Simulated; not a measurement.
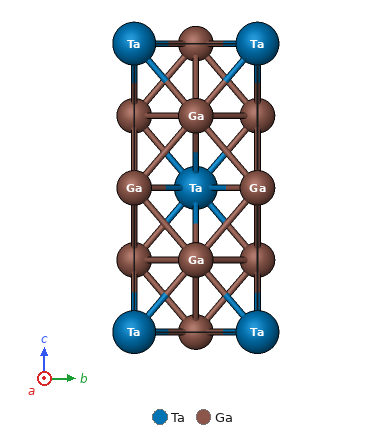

An orthographic ball-and-stick view of the structure, along the a axis. The parallelepiped is the conventional unit cell.

Unit-cell dimensions: a = 3.72 Å, b = 3.72 Å, c = 8.70 Å, α = 90.00°, β = 90.00°, γ = 90.00°.

The composition is TaGa3.

Identify the Bravais lattice.

Answer. Body-centred tetragonal.

How many neighbours does Ta have, and of what kind?

Answer. Twelve Ga in a distorted cuboctahedral arrangement at about 2.6 to 2.9 Å. Not all metal-metal contacts are counted.

Does the bonding give isolated units, chains, sheets or a framework?

Answer. The bonds build a three-dimensional framework.

The cell started as a structure as deposited in the Crystallography Open Database. The cell was then strained or its atoms displaced on purpose. The program was used for an electronic-structure calculation on it.

The run behind this (4 atoms in its input) took 2.5 min of wall time on one thread of Intel Xeon 6975P-C (Granite Rapids), with a peak memory of 2.1 GiB. The host was shared, so the time is rough. The program was a development build.
